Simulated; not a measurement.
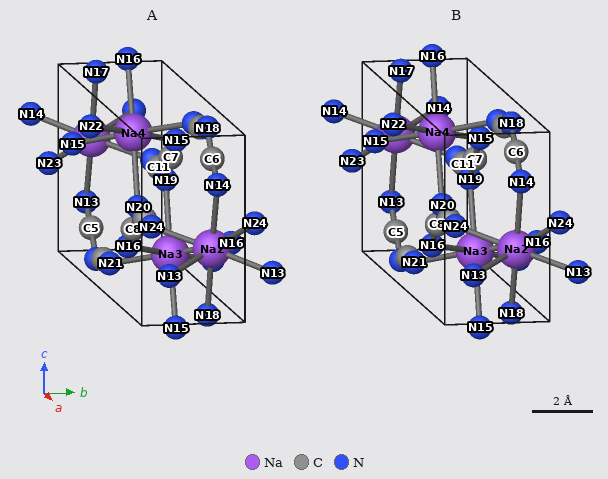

Two geometries of crystalline NaC$_{2}$N$_{3}$ (set up in Pnma) (coarse preliminary run), drawn at one scale. One is the start of a relaxation, the other its converged end. Style: ball-and-stick. Shown: the cell of the calculation, slightly off an axis.

Computed with DFT PBE+D3(BJ), scalar-relativistic, plane waves, PAW. (plane-wave cutoff 420 eV; k-point mesh 2 × 6 × 4; occupations gaussian; smearing width 0.1 eV; no spin polarisation; cell and atoms relaxed; force threshold 0.05 eV/Å; at most 70 steps)

Question: Which geometry has the lower energy?

Answer: Structure A is the relaxed one. The largest moves relative to the cell, 0.16 Å, are those of C atoms. By element the largest moves are C 0.16 Å, N 0.11 Å, Na 0.08 Å. The volume changes by −1.5 %, with a 14.951 → 15.117 Å (+1.1 %), b 3.605 → 3.553 Å (−1.4 %), c 6.502 → 6.424 Å (−1.2 %). Near-neighbour distances that change, for instance: C–N 1.247 → 1.180 Å, C–N 1.230 → 1.294 Å, N–Na 2.619 → 2.560 Å, N–Na 2.553 → 2.501 Å. Among the angles between lasting bonds that change: Na–N–C 114.9° → 105.7°, Na–N–C 125.7° → 118.4°, N–C–N 167.2° → 173.2°. The space group stays Pnma (No. 62). After 5 accepted moves (6 points after the start) the energy has fallen by 97.1 meV per atom. The largest force component goes from 6.8 to 0.038 eV/Å. The pressure goes from 4.88 to −0.08 GPa. The SCF was repeated once at an unchanged geometry on a basis and grid sized afresh for the cell, which shifted the energy by 0.6 meV per atom at most.

Time and hardware: the PBE+D3(BJ) cell relaxation behind this (24 atoms in its input) took 1.9 min of wall time on 4 threads of Arm Neoverse V1, with a peak memory of 1.3 GiB. Launch command: `dft run input.yaml --threads 4 --pin off --max-ram 9216MiB --backend cpu --events-out ev --progress --plain --runs-dir out`. The host was shared, and the program was a development build.
